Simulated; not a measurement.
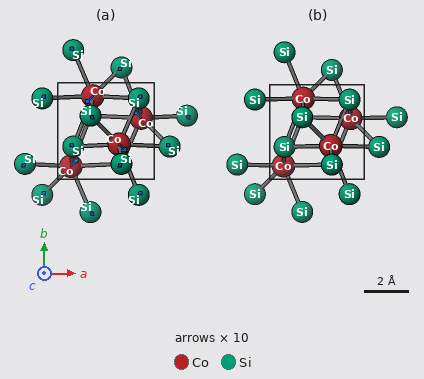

The structure of a crystal of CoSi (a generated structure, set up in P2_13) (coarse preliminary run) before (left) and after (right) a relaxation, at one scale. The blue arrows give the displacements (the part carried along by the change of the cell is left out), magnified 10 times.

Style: ball-and-stick. Shown: the cell of the calculation, along the c axis.

Case: Ge → Si on all its sites, cell and atoms relaxed.

Theory: DFT r2SCAN, scalar-relativistic, plane waves, PAW. Settings: plane-wave cutoff 500 eV; k-point mesh 4 × 4 × 4; occupations gaussian; smearing width 0.1 eV; no spin polarisation; cell and atoms relaxed; force threshold 0.05 eV/Å; at most 60 steps.

Describe what moved and what it gained.

Answer. The largest moves relative to the cell, 0.066 Å, are those of Co atoms. By element the largest moves are Co 0.066 Å, Si 0.030 Å. The volume changes by −5.7 %, with a = b = c 4.468 → 4.381 Å (−1.9 %). Some distances before and after: Co–Si 2.514 → 2.403 Å, Co–Si 2.297 → 2.288 Å. The space group stays P2_13 (No. 198). The energy falls by 30.5 meV per atom in 3 accepted moves (4 points after the start). Largest force component: 0.16 eV/Å at the start, 0.025 eV/Å at the end. The pressure goes from −10.62 to 0.40 GPa. The SCF was repeated once at an unchanged geometry on a basis and grid sized afresh for the cell, which shifted the energy by 0.2 meV per atom at most. The run took 25 s on 2 threads of Intel(R) Xeon(R) Platinum 8375C CPU @ 2.90GHz (Ice Lake), on a shared host, peak memory 0.61 GiB.
